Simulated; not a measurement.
System: HfTc, space group Pm-3m (No. 221).

The given structure:
```
CELL_PARAMETERS angstrom
3.27000 0.00000 0.00000
0.00000 3.27000 0.00000
0.00000 0.00000 3.27000
ATOMIC_POSITIONS crystal
Hf 0.00000 0.00000 0.00000
Tc 0.50000 0.50000 0.50000
```

Calculation: periodic Kohn-Sham DFT of a crystal at fixed atoms, scaled to the stated factor times the given cell; pressure positive in compression, energy less spherical unpolarised free atoms. Level: PBEsol.

| setting | value |
| --- | --- |
| method | all-electron LAPW |
| relativity | scalar |
| k mesh | 13×13×13 |
| occupations | Fermi–Dirac |
| smearing width | 0.05 eV |
| basis error target | 0.5 (meV/atom) |
| nucleus | Gaussian |

V(given) is 17.48 Å³/atom.

Describe the result: the energy less free atoms and pressure against V/V(given). The V/V(given) takes the values 0.96, 0.99, 1.02, 1.06.

The energy less free atoms rises from −10.4772 eV/atom at V/V(given) 0.96 to −10.3823 eV/atom at 1.06. The pressure falls from 0.2 GPa at V/V(given) 0.96 to −16.2 GPa at 1.06, and changes sign near 0.96.

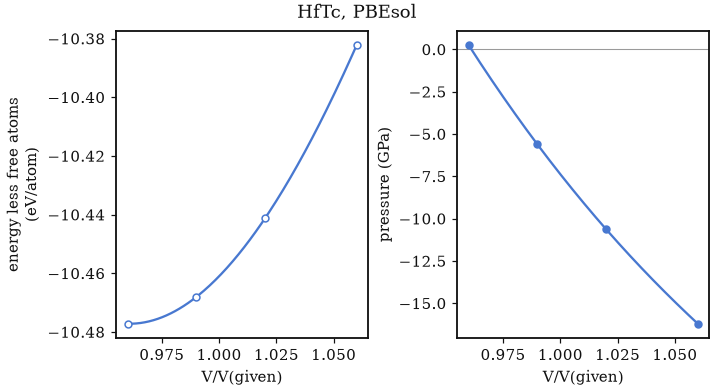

Note: no spin-orbit coupling on heavy atoms.

Timing: 4 timed runs behind this (inputs of 2 atoms) took 34 to 37 s of wall time each, on one thread of Intel Xeon Platinum 8488C (Sapphire Rapids). Launch command: `dft run input.yaml --threads 1 --pin off --max-ram 3072MiB --backend cpu --events-out ev --progress --plain --runs-dir out`. The hosts were shared with other jobs. The program was a development build.
